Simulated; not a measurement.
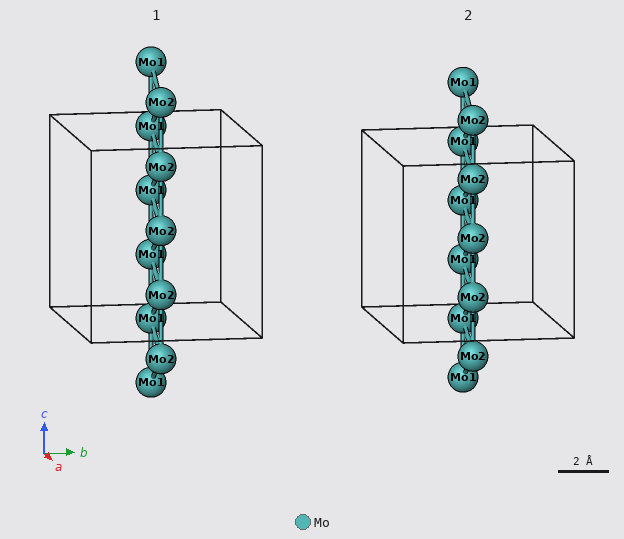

Two geometries of a wire of composition Mo, drawn at one scale. One is the start of a relaxation, the other its converged end. The picture is a ball-and-stick view of the 3 repeat of the cell, with the vacuum cut short, seen slightly off an axis.

Level of theory: DFT PBE, scalar-relativistic, plane waves, PAW. Set-up: plane-wave cutoff 420 eV; k-point mesh 1 × 1 × 25; occupations gaussian; smearing width 0.05 eV; collinear spin; cell relaxed at fixed a, b, alpha, beta, gamma; force threshold 0.01 eV/Å; at most 45 steps.

Question: Which geometry has the lower energy?

Answer: Structure 2 is the relaxed one. Case: strip chain of atoms. The atoms keep their places relative to the structure's centre (all moves are under 0.005 Å). Along the periodic axis the drawn cell goes c 7.833 → 7.209 Å (−8.0 %). Near-neighbour distances that change, for instance: Mo1–Mo1 2.611 → 2.403 Å, Mo1–Mo2 2.573 → 2.520 Å. Among the angles between lasting bonds that change: Mo2–Mo1–Mo2 61.0° → 57.0°, Mo1–Mo1–Mo2 120.5° → 118.5°, Mo1–Mo1–Mo2 59.5° → 61.5°. Over 5 accepted moves (7 points after the start) the energy falls by 0.326 eV per cell of the calculation. The largest force component goes from 1.2 to under 0.0001 eV/Å. The line search rejected the trial step at point 4 of the run, counted from 0. The SCF was repeated once at an unchanged geometry on a basis and grid sized afresh for the cell, which shifted the energy by 0.7 meV per cell of the calculation at most. The run took 61 s on 2 threads of Arm Neoverse V2 (shared host), peak memory 0.56 GiB.

Limits of the set-up: the k-point mesh may be coarse for a cell with partly filled bands.
